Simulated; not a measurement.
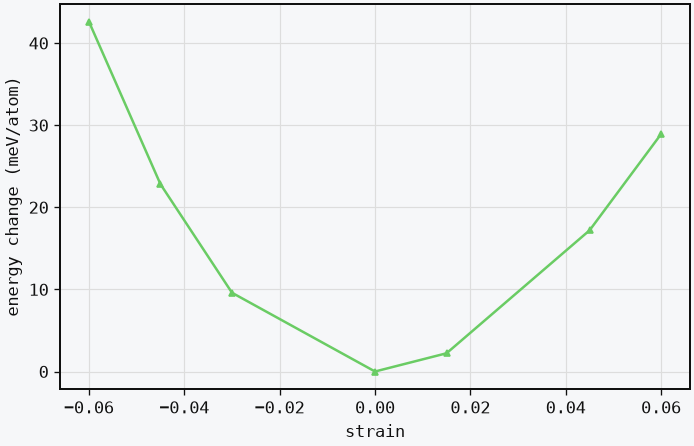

The plot gives the computed energy change against strain for Al₃Cu₂, space group P-3m1 (No. 164).

Starting cell:
```
CELL_PARAMETERS angstrom
4.09859 0.00000 0.00000
-2.04929 3.54948 0.00000
0.00000 0.00000 4.98210
ATOMIC_POSITIONS crystal
Al 0.00000 0.00000 0.00000
Al 0.33333 0.66667 0.35151
Al 0.66667 0.33333 0.64849
Cu 0.33333 0.66667 0.84229
Cu 0.66667 0.33333 0.15771
```

Method: homogeneous strain of a crystal along one Voigt pattern with engineering shear, fractional coordinates fixed, by plane-wave density functional theory with PAW datasets, free energies less that of the undisturbed cell, pressure positive in compression; scalar-relativistic. Level: PBEsol, no spin polarisation.

```
       setting                                                          value
   wave cutoff                                                         420 eV
        k mesh                                                       12×12×10
   occupations                                                       Gaussian
smearing width                                                        0.15 eV
       k shift                                         (0, 0, 0) (mesh steps)
         start                                                        relaxed
strain pattern  (0, 1, 0, 0, 0, 0) (xx yy zz yz xz xy with engineering shear)
```

From this curve and the settings, what does the calculation give for the tensile stress summed over the strain pattern and pressure at the same points?

The tensile stress summed over the strain pattern rises from −17.2 GPa at strain −0.060 to 9.5 GPa at 0.060, and changes sign near 0.000. The pressure falls from 8.6 GPa at strain −0.060 to −5.2 GPa at 0.060, and changes sign near 0.000.

```csv
strain,tensile stress summed over the strain pattern (GPa),pressure (GPa)
-0.060,-17.2,8.6
-0.045,-12.1,6.1
-0.030,-7.5,3.8
0.000,0.1,0.0
0.015,3.1,-1.6
0.045,7.7,-4.2
0.060,9.5,-5.2
```

Time and hardware: 7 of the runs behind this (PBEsol single point; inputs of 5 atoms) needed 7.8 to 23 s of wall time each (median 17 s), on one thread of AMD EPYC 9R45 (Zen 5). Launch command: `dft run input.yaml --threads 1 --pin off --max-ram 2560MiB --backend cpu --events-out ev --progress --plain --runs-dir out`. The hosts were shared, and the program was a development build.
